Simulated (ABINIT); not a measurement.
**MnAu: geometry relaxation (part 1 of 2)**

System: MnAu (2 atoms in the cell).
Method: Kohn-Sham DFT of a periodic cell, LDA, JTH PAW LDA v2.0 (ABINIT 10.8.3).

The structure derives from a Materials Project entry. The run did not end well.

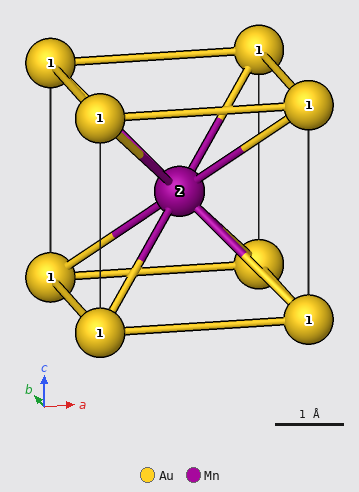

The starting structure (ball-and-stick view of the cell of the calculation, seen slightly off an axis; atoms are numbered from 1 in the order of the input).

The input
```
# Pseudopotentials
pp_dirpath "./"
pseudos "Au.LDA_PW-JTH.xml, Mn.LDA_PW-JTH.xml"

# Structure
acell 3*1.0
rprim
     6.0258169367     0.0000000000     0.0000000000
     0.0000000000     6.0258169367     0.0000000000
     0.0000000000     0.0000000000     6.2547345800
ntypat 2
znucl 79 25
natom 2
typat 1 2
xred
     0.0000000000     0.0000000000     0.0000000000
     0.5000000000     0.5000000000     0.5000000000
chkprim 0
chksymtnons 0
tolsym 1.0e-6

# Plane-wave basis
ecut 26.0
pawecutdg 48.0

# k points
kptopt 1
ngkpt 5 5 5
nshiftk 1
shiftk 0.0 0.0 0.0

# Exchange and correlation
ixc 7

# Bands and occupations
nband 18
occopt 3
tsmear 0.05 eV

# Spin
nsppol 2
spinat
     0.0000000000     0.0000000000     0.0000000000
     0.0000000000     0.0000000000     4.0000000000

# SCF cycle
nstep 100
tolvrs 1.0e-9

# Output
iomode 3
prtwf 0
prtden 0
prteig 0
prtebands 0
enunit 2

# Relaxation
ionmov 22
ntime 60
tolmxf 0.0001
optcell 2
dilatmx 1.08
ecutsm 0.5
```

Run on 1 thread of Intel Xeon (Sapphire Rapids), 64 GiB of memory available, shared host.

Launch command:
```bash
abinit run.abi > log 2>&1
```

Log
```
.Version 10.8.3 of ABINIT
 Symmetries : space group P4/m m m (#123); Bravais tP (primitive tetrag.)
================================================================================
 Values of the parameters that define the memory need of the present run
     intxc =       0    ionmov =      22      iscf =      17    lmnmax =      18
     lnmax =       6     mgfft =      32  mpssoang =       3    mqgrid =    3001
     natom =       2  nloc_mem =       2    nspden =       2   nspinor =       1
    nsppol =       2      nsym =      16    n1xccc =       1    ntypat =       2
    occopt =       3   xclevel =       1
       mpw =        1836          nfft =       28800          nkpt =          18
 PAW method is used; the additional fine FFT grid is defined by:
   mgfftf=        45    nfftf =     91125
================================================================================
================================================================================

--------------------------------------------------------------------------------
------------- Echo of variables that govern the present computation ------------
--------------------------------------------------------------------------------
 -outvars: echo values of preprocessed input variables --------
            acell      1.0000000000E+00  1.0000000000E+00  1.0000000000E+00 Bohr
              amu      1.96966540E+02  5.49380500E+01
          chkprim           0
      chksymtnons           0
          dilatmx      1.08000000E+00
             ecut      2.60000000E+01 Hartree
           ecutsm      5.00000000E-01 Hartree
           enunit           2
           ionmov          22
              ixc           7
         kptrlatt        5    0    0      0    5    0      0    0    5
          kptrlen      3.01290847E+01
            natom           2
            nband          18
            ngfft          30      30      32
          ngfftdg          45      45      45
             nkpt          18
           nspden           2
           nsppol           2
            nstep         100
             nsym          16
            ntime          60
           ntypat           2
           occopt           3
          optcell           2
        pawecutdg      4.80000000E+01 Hartree
           prtden           0
        prtebands           0
           prteig           0
            prtwf           0
            rprim      6.0258169367E+00  0.0000000000E+00  0.0000000000E+00
                       0.0000000000E+00  6.0258169367E+00  0.0000000000E+00
                       0.0000000000E+00  0.0000000000E+00  6.2547345800E+00
          spgroup         123
           spinat      0.0000000000E+00  0.0000000000E+00  0.0000000000E+00
                       0.0000000000E+00  0.0000000000E+00  4.0000000000E+00
           tolmxf      1.00000000E-04
           tolsym      1.00000000E-06
           tolvrs      1.00000000E-09
           tsmear      1.83746611E-03 Hartree
            typat      1  2
           useylm           1
           xangst      0.0000000000E+00  0.0000000000E+00  0.0000000000E+00
                       1.5943624989E+00  1.5943624989E+00  1.6549314989E+00
            xcart      0.0000000000E+00  0.0000000000E+00  0.0000000000E+00
                       3.0129084683E+00  3.0129084683E+00  3.1273672900E+00
             xred      0.0000000000E+00  0.0000000000E+00  0.0000000000E+00
                       5.0000000000E-01  5.0000000000E-01  5.0000000000E-01
            znucl       79.00000   25.00000

================================================================================

 chkinp: Checking input parameters for consistency.

================================================================================
== DATASET  1 ==================================================================

--- !DatasetInfo
iteration_state: {dtset: 1, }
dimensions: {natom: 2, nkpt: 18, mband: 18, nsppol: 2, nspinor: 1, nspden: 2, mpw: 1836, }
cutoff_energies: {ecut:  26.0, pawecutdg:  48.0, }
electrons: {nelect:   2.60000000E+01, charge:   0.00000000E+00, occopt:   3.00000000E+00, tsmear:   1.83746611E-03, }
meta: {optdriver: 0, ionmov: 22, optcell: 2, iscf: 17, paral_kgb: 0, }
...

 Exchange-correlation functional for the present dataset will be:
  LDA: Perdew-Wang 92 LSD fit to Ceperley-Alder data - ixc=7
  J.P.Perdew and Y.Wang, PRB 45, 13244 (1992)

 Real(R)+Recip(G) space primitive vectors, cartesian coordinates (Bohr,Bohr^-1):
 R(1)=  6.0258169  0.0000000  0.0000000  G(1)=  0.1659526  0.0000000  0.0000000
 R(2)=  0.0000000  6.0258169  0.0000000  G(2)=  0.0000000  0.1659526  0.0000000
 R(3)=  0.0000000  0.0000000  6.2547346  G(3)=  0.0000000  0.0000000  0.1598789
 Unit cell volume ucvol=  2.2711235E+02 bohr^3
 Angles (23,13,12)=  9.00000000E+01  9.00000000E+01  9.00000000E+01 degrees

 Coarse grid specifications (used for wave-functions):

 getcut: wavevector=  0.0000  0.0000  0.0000  ngfft=  30  30  32
         ecut(hartree)=     30.326   => boxcut(ratio)=   2.00831

 Fine grid specifications (used for densities):

 getcut: wavevector=  0.0000  0.0000  0.0000  ngfft=  45  45  45
         ecut(hartree)=     55.987   => boxcut(ratio)=   2.08850

--- Pseudopotential description ------------------------------------------------
- pspini: atom type   1  psp file is ./Au.LDA_PW-JTH.xml
 Pseudopotential format is: paw10
 basis_size (lnmax)=  6 (lmn_size= 18), orbitals=   0   0   1   1   2   2
 Spheres core radius: rc_sph= 2.50869560
 Shapefunction is SIN type: shapef(r)=[sin(pi*r/rshp)/(pi*r/rshp)]**2
 Radius for shape functions =  2.26305713
 Compensation charge density is not taken into account in XC energy/potential

- pspini: atom type   2  psp file is ./Mn.LDA_PW-JTH.xml
 Pseudopotential format is: paw10
 basis_size (lnmax)=  6 (lmn_size= 18), orbitals=   0   0   1   1   2   2
 Spheres core radius: rc_sph= 2.11191681
 Shapefunction is SIN type: shapef(r)=[sin(pi*r/rshp)/(pi*r/rshp)]**2
 Radius for shape functions =  1.80270168
 Compensation charge density is not taken into account in XC energy/potential

   1.64604130E+03                                ecore*ucvol(ha*bohr**3)
--------------------------------------------------------------------------------

================================================================================

=== [ionmov=22] Limited-memory Broyden-Fletcher-Goldfarb-Shanno method
================================================================================

--- Iteration: ( 1/60) Internal Cycle: (1/1)
--------------------------------------------------------------------------------

---SELF-CONSISTENT-FIELD CONVERGENCE--------------------------------------------

--- !BeginCycle
iteration_state: {dtset: 1, itime: 1, icycle: 1, }
solver: {iscf: 17, nstep: 100, nline: 4, wfoptalg: 10, }
tolerances: {tolvrs: 1.00E-09, }
...

     iter   Etot(hartree)      deltaE(h)  residm     nres2   difmagsph maxmagsph
 ETOT  1  -139.40456864017    -1.394E+02 1.116E+00 5.558E+02 1.153E+00 1.153E+00
 ETOT  2  -142.16915301298    -2.765E+00 4.125E-01 2.199E+03 1.106E+00 5.599E-01
 ETOT  3  -139.26805876774     2.901E+00 2.541E-01 5.043E+01 3.193E+00 3.240E+00
 ETOT  4  -139.24695297592     2.111E-02 1.347E-01 5.259E+01 1.127E-01 3.178E+00
 ETOT  5  -139.23673698558     1.022E-02 9.948E-03 1.436E+01 1.035E-01 3.282E+00
 ETOT  6  -139.23773129967    -9.943E-04 6.741E-03 1.037E+01 5.496E-02 3.337E+00
 ETOT  7  -139.23740305765     3.282E-04 1.349E-03 6.639E+00 6.426E-02 3.401E+00
 ETOT  8  -139.23599834077     1.405E-03 5.645E-04 2.149E+00 1.022E-01 3.503E+00
 ETOT  9  -139.23585303836     1.453E-04 2.398E-04 6.490E-01 5.723E-02 3.560E+00
 ETOT 10  -139.23559867719     2.544E-04 1.565E-04 2.939E-02 4.213E-02 3.603E+00
 ETOT 11  -139.23565139138    -5.271E-05 8.574E-05 1.101E-02 6.113E-03 3.596E+00
 ETOT 12  -139.23566687361    -1.548E-05 4.935E-05 2.781E-03 8.383E-03 3.588E+00
 ETOT 13  -139.23566842323    -1.550E-06 2.361E-05 4.943E-04 3.570E-03 3.585E+00
 ETOT 14  -139.23566935548    -9.322E-07 1.927E-05 2.151E-04 3.904E-03 3.588E+00
 ETOT 15  -139.23566968060    -3.251E-07 1.372E-05 1.127E-04 7.766E-04 3.588E+00
 ETOT 16  -139.23566984433    -1.637E-07 1.153E-05 4.233E-05 1.594E-04 3.587E+00
 ETOT 17  -139.23566988701    -4.268E-08 8.236E-06 3.772E-05 1.298E-04 3.588E+00
 ETOT 18  -139.23566988100     6.013E-09 6.760E-06 7.976E-06 3.157E-05 3.588E+00
 ETOT 19  -139.23566988184    -8.488E-10 4.830E-06 6.963E-06 3.271E-05 3.588E+00
 ETOT 20  -139.23566987977     2.076E-09 3.958E-06 2.022E-06 1.617E-05 3.588E+00
 ETOT 21  -139.23566987965     1.208E-10 2.825E-06 1.738E-06 2.243E-06 3.588E+00
 ETOT 22  -139.23566987917     4.753E-10 2.316E-06 9.750E-07 5.769E-06 3.588E+00
 ETOT 23  -139.23566987877     3.981E-10 1.650E-06 1.503E-07 2.098E-05 3.588E+00
 ETOT 24  -139.23566987885    -7.554E-11 1.356E-06 1.938E-07 2.737E-06 3.588E+00
 ETOT 25  -139.23566987862     2.306E-10 9.633E-07 1.936E-08 1.098E-05 3.588E+00
 ETOT 26  -139.23566987866    -4.351E-11 7.926E-07 3.446E-09 3.411E-06 3.588E+00
 ETOT 27  -139.23566987867    -7.049E-12 5.633E-07 1.351E-10 1.296E-06 3.588E+00

 At SCF step   27       nres2   =  1.35E-10 < tolvrs=  1.00E-09 =>converged.

 Cartesian components of stress tensor (hartree/bohr^3)
  sigma(1 1)=  4.87286529E-04  sigma(3 2)=  0.00000000E+00
  sigma(2 2)=  4.87286529E-04  sigma(3 1)=  0.00000000E+00
  sigma(3 3)=  4.54132307E-04  sigma(2 1)=  0.00000000E+00

--- !ResultsGS
iteration_state: {dtset: 1, itime: 1, icycle: 1, }
comment   : Summary of ground state results
lattice_vectors:
- [  6.0258169,   0.0000000,   0.0000000, ]
- [  0.0000000,   6.0258169,   0.0000000, ]
- [  0.0000000,   0.0000000,   6.2547346, ]
lattice_lengths: [   6.02582,    6.02582,    6.25473, ]
lattice_angles: [ 90.000,  90.000,  90.000, ] # degrees, (23, 13, 12)
lattice_volume:   2.2711235E+02
convergence: {deltae: -7.049E-12, res2:  1.351E-10, residm:  5.633E-07, diffor: null, }
etotal    :  -1.39235670E+02
entropy   :   0.00000000E+00
fermie    :   2.61893711E-01
cartesian_stress_tensor: # hartree/bohr^3
- [  4.87286529E-04,   0.00000000E+00,   0.00000000E+00, ]
- [  0.00000000E+00,   4.87286529E-04,   0.00000000E+00, ]
- [  0.00000000E+00,   0.00000000E+00,   4.54132307E-04, ]
pressure_GPa:  -1.4011E+01
xred      :
- [  0.0000E+00,   0.0000E+00,   0.0000E+00, Au]
- [  5.0000E-01,   5.0000E-01,   5.0000E-01, Mn]
cartesian_forces: # hartree/bohr
- [ -0.00000000E+00,  -0.00000000E+00,  -0.00000000E+00, ]
- [ -0.00000000E+00,  -0.00000000E+00,  -0.00000000E+00, ]
force_length_stats: {min:   0.00000000E+00, max:   0.00000000E+00, mean:   0.00000000E+00, }
...

 Integrated electronic and magnetization densities in atomic spheres:
 ------------------------------------------------------------------------------------------------------------
 Radius=ratsph(iatom), smearing ratsm=  0.0000. Diff(up-dn)=approximate z local magnetic moment.
    Atom    Radius    up_density   dn_density  Total(up+dn)  Diff(up-dn)
    1 Au   2.50870     4.765765     4.742118      9.507883     0.023647
    2 Mn   2.11192     8.311549     4.723869     13.035418     3.587679
 ------------------------------------------------------------------------------------------------------------
  Sum:                13.077314     9.465987     22.543301     3.611327
 Total magnetization (from the atomic spheres):                3.611327
 Total magnetization (exact up - dn):                          3.791982

---OUTPUT-----------------------------------------------------------------------

 Cartesian coordinates (xcart) [bohr]
  0.00000000000000E+00  0.00000000000000E+00  0.00000000000000E+00
  3.01290846835000E+00  3.01290846835000E+00  3.12736729000000E+00
 Reduced coordinates (xred)
  0.00000000000000E+00  0.00000000000000E+00  0.00000000000000E+00
  5.00000000000000E-01  5.00000000000000E-01  5.00000000000000E-01
 Cartesian forces (fcart) [Ha/bohr]; max,rms= 0.00000E+00 0.00000E+00 (free atoms)
 -0.00000000000000E+00 -0.00000000000000E+00 -0.00000000000000E+00
 -0.00000000000000E+00 -0.00000000000000E+00 -0.00000000000000E+00
 Gradient of E wrt nuclear positions in reduced coordinates (gred)
  0.00000000000000E+00  0.00000000000000E+00  0.00000000000000E+00
  0.00000000000000E+00  0.00000000000000E+00  0.00000000000000E+00
 Scale of Primitive Cell (acell) [bohr]
  1.00000000000000E+00  1.00000000000000E+00  1.00000000000000E+00
 Real space primitive translations (rprimd) [bohr]
  6.02581693670000E+00  0.00000000000000E+00  0.00000000000000E+00
  0.00000000000000E+00  6.02581693670000E+00  0.00000000000000E+00
  0.00000000000000E+00  0.00000000000000E+00  6.25473458000000E+00
 Unitary Cell Volume (ucvol) [Bohr^3]=  2.27112350790269E+02
 Angles (23,13,12)= [degrees]
  9.00000000000000E+01  9.00000000000000E+01  9.00000000000000E+01
 Lengths [Bohr]
  6.02581693670000E+00  6.02581693670000E+00  6.25473458000000E+00
 Stress tensor in cartesian coordinates (strten) [Ha/bohr^3]
  4.87286529428012E-04  0.00000000000000E+00  0.00000000000000E+00
  0.00000000000000E+00  4.87286529428005E-04  0.00000000000000E+00
  0.00000000000000E+00  0.00000000000000E+00  4.54132306706566E-04
 Total energy (etotal) [Ha]= -1.39235669878670E+02

--- Iteration: ( 2/60) Internal Cycle: (1/1)
--------------------------------------------------------------------------------

---SELF-CONSISTENT-FIELD CONVERGENCE--------------------------------------------

--- !BeginCycle
iteration_state: {dtset: 1, itime: 2, icycle: 1, }
solver: {iscf: 17, nstep: 100, nline: 4, wfoptalg: 10, }
tolerances: {tolvrs: 1.00E-09, }
...
```
